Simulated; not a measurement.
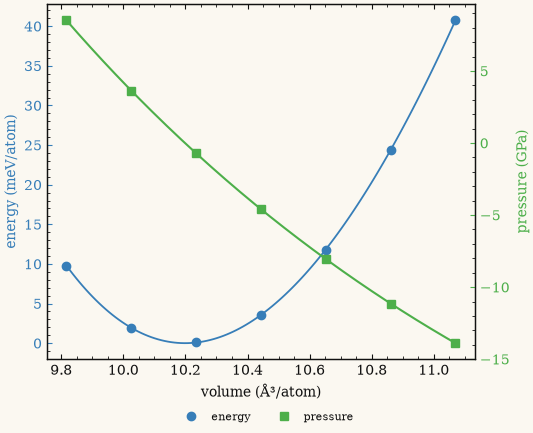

The picture above shows the energy and pressure against volume for NiO₂, space group P-3m1 (No. 164).

Cell as given: a = 2.799 Å, b = 2.799 Å, c = 4.618 Å, α = 90.00°, β = 90.00°, γ = 120.00°; 3 atoms.

Computed with an electronic-structure code: plane-wave DFT, collinear spins; energies at scaled volumes of the given cell, shape and fractions fixed, counted from the fit's minimum, third-order Birch-Murnaghan fit. Level: PBEsol, collinear spin.

k mesh 11×11×6; occupations Fermi–Dirac; smearing width 0.05 eV; potentials built-in PAW; wave cutoff 420 eV; density cutoff 1680 eV.

**What equilibrium volume and bulk modulus follow from the curve?**

A third-order Birch–Murnaghan fit gives V0 = 10.20 Å³/atom, B0 = 204 GPa and B′ = 4.5.

**How does the pressure vary with volume?**

It falls from 8.52 GPa at volume 9.82 Å³/atom to −13.89 GPa at 11.07 Å³/atom, and changes sign near 10.20 Å³/atom.

Keep in mind: the atomic fractions, and in a volume scan the shape, are frozen while scaling, which makes layered, chain and framework solids too stiff.

Timing: a run of the PBEsol equation of state behind this (3 atoms in its input) took 45 s (wall time) on one thread of Intel Xeon at 2.3 GHz. The host was shared, so the time is rough. The program was a development build.
